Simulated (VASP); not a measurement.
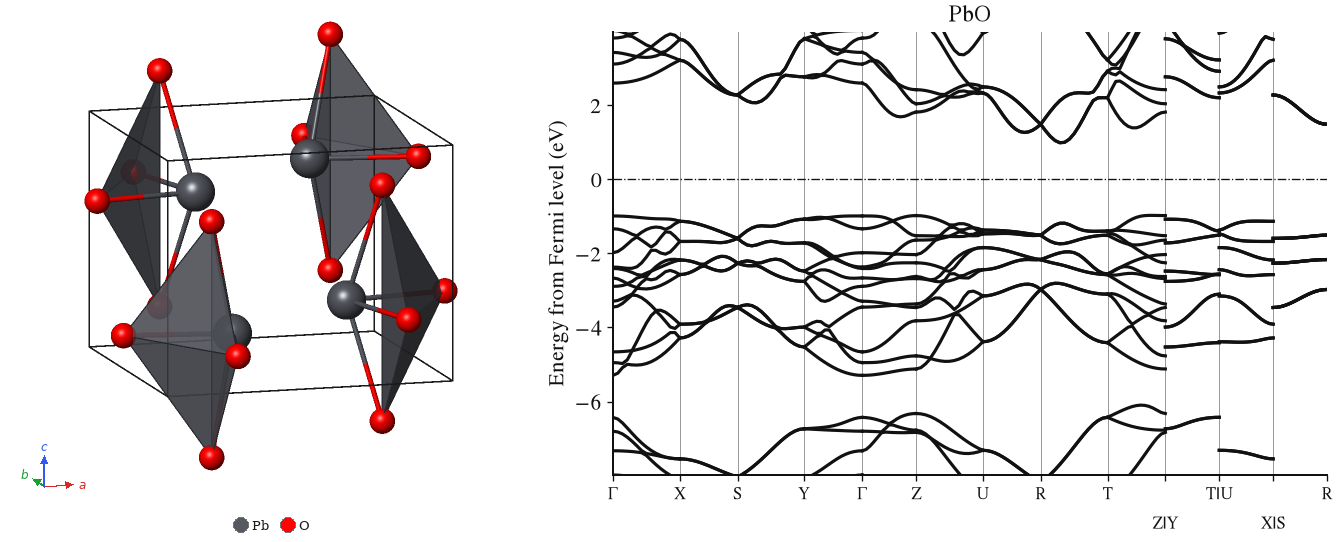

Band structure of PbO, space group Pbcm, 8 atoms in the cell (a = 5.88 Å, b = 5.48 Å, c = 4.74 Å, α = 90.00°, β = 90.00°, γ = 90.00°), beside the structure. Method: PBE, VASP PAW PBE potentials, release 64 (Pb_d, O), no spin polarisation, no spin-orbit coupling, 6×6×6 k mesh, 520 eV cutoff, Gaussian smearing of 0.02 eV (VASP). Energies are counted from the Fermi level, put mid-gap where there is a gap.

The material is gapped. The gap along this path is 1.96 eV and indirect, from the valence-band top between T and Z to the conduction-band bottom between R and T; the smallest direct gap is 2.17 eV, between R and T. At Z the top valence band lies only 0.01 eV lower. The top valence band spans 0.6 eV and the lowest conduction band 2.2 eV. The direct gaps are 3.60 eV at T, 3.58 eV at Γ and 2.99 eV at R.

Spin-orbit coupling is left out, which matters for Pb. In reduced coordinates of the cell that was run, X is (0, 0, −0.5), S is (0, −0.5, −0.5), Y is (0, −0.5, 0), Z is (−0.5, 0, 0), U is (−0.5, 0, −0.5), R is (−0.5, −0.5, −0.5) and T is (−0.5, −0.5, 0).

Time and hardware: the PBE band structure behind this (8 atoms in its input) took 4.8 min on 2 MPI ranks of Intel Xeon Platinum 8559C (Emerald Rapids). The command was `mpirun -np 2 vasp_std > vasp.out`. The host was shared with other jobs, which can slow a run.
